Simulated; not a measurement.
System: SiNi.

```cif
data_structure
_symmetry_space_group_name_H-M 'P 1'
_symmetry_Int_Tables_number 1
_cell_length_a 4.4667
_cell_length_b 4.4667
_cell_length_c 4.7094
_cell_angle_alpha 90.000
_cell_angle_beta 90.000
_cell_angle_gamma 93.684
_cell_volume 93.76
loop_
_atom_site_label
_atom_site_type_symbol
_atom_site_fract_x
_atom_site_fract_y
_atom_site_fract_z
_atom_site_occupancy
Si1 Si 0.47545 0.97545 0.15682 1
Si2 Si 0.97545 0.47545 0.15682 1
Si3 Si 0.02455 0.02455 0.84318 1
Si4 Si 0.52455 0.52455 0.84318 1
Ni1 Ni 0.49116 0.99116 0.65769 1
Ni2 Ni 0.99116 0.49116 0.65769 1
Ni3 Ni 0.00884 0.00884 0.34231 1
Ni4 Ni 0.50884 0.50884 0.34231 1
```

Space group P2₁/m; not relaxed (largest force 1.2 eV/Å); computed pressure about 3 GPa in this cell; computed without spin polarisation.

The calculation used an electronic-structure code, DFT PBE, scalar-relativistic, plane waves, PAW.

> What can the converged valence pseudo-density and electron localisation function tell about the bonding?

Si–Ni (2.27 Å): ρ is about 0.51 e/Å³ halfway; the ELF peaks at about 0.70 in the valence shell of Si, 0.9 Å from its nucleus, and is about 0.50 at the midpoint.
Si–Si (2.52 Å): the density is about 0.39 e/Å³ at the midpoint; the ELF peaks at about 0.70 between the atoms.
Si–Ni (2.36 Å): the density is about 0.41 e/Å³ at the midpoint; the ELF peaks at about 0.70 in the valence shell of Si, 0.9 Å from its nucleus, and is about 0.45 at the midpoint.
Si–Ni (2.53 Å): ρ is about 0.33 e/Å³ halfway; the ELF peaks at about 0.70 in the valence shell of Si, 0.9 Å from its nucleus, and is about 0.45 at the midpoint.

> Metal or insulator at this level of theory?

It has no gap at the Fermi level at this level of theory.

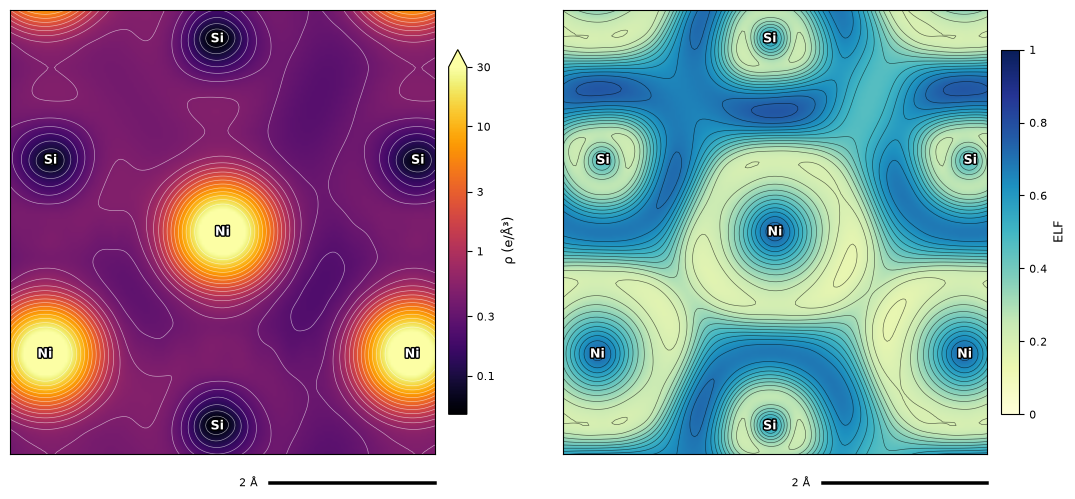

Computed valence pseudo-density and electron localisation function on the (010) plane of the calculation cell, in this order. 

In a PAW calculation such maps are meaningful between the atoms, not at the nuclei.

The PBE single point behind this (8 atoms in its input) took 61 s (wall time) on 2 threads of Arm Neoverse V2, with a peak memory of 1.4 GiB. Command: `dft run input.yaml --threads 2 --pin off --max-ram 5120MiB --backend cpu --events-out ev --progress --plain --runs-dir out`. The host was shared with other jobs. The program was a development build.
